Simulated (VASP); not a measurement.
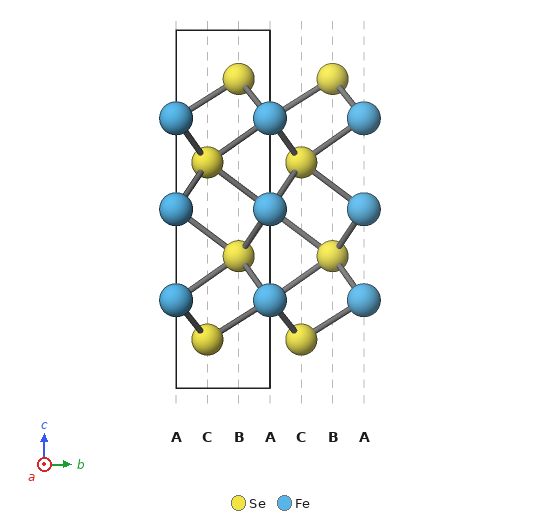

Projection along an edge of the hexagonal mesh, stacking direction c upwards. The dashed lines mark the three columns A (0, 0), B (1/3, 2/3) and C (2/3, 1/3). The sequence starts with the first layer at or above the cell's origin.

The compound is Fe3Se4, taken as a cell listed in the Materials Project, as set up for an electronic-structure calculation.

Give the sequence of layers in one repeat, with element and column.

Answer. Se(C) – Fe(A) – Se(B) – Fe(A) – Se(C) – Fe(A) – Se(B) (seven layers in 11.58 Å).

How are the Se layers alone stacked?

Answer. Se layers alone: CBCB, the hexagonal close-packed type.

Which positions between or in the Se layers do the other atoms fill?

Answer. Fe: three octahedral sites (per hexagonal cell). One of the four gaps between Se layers is empty, 3.14 Å wide.

Run time: the PBE single point behind this (7 atoms in its input) took 9 min of wall time on one MPI rank of Intel Xeon Platinum 8488C (Sapphire Rapids). The command was `mpirun -np 1 vasp_std > vasp.out`. The host was shared with other jobs.
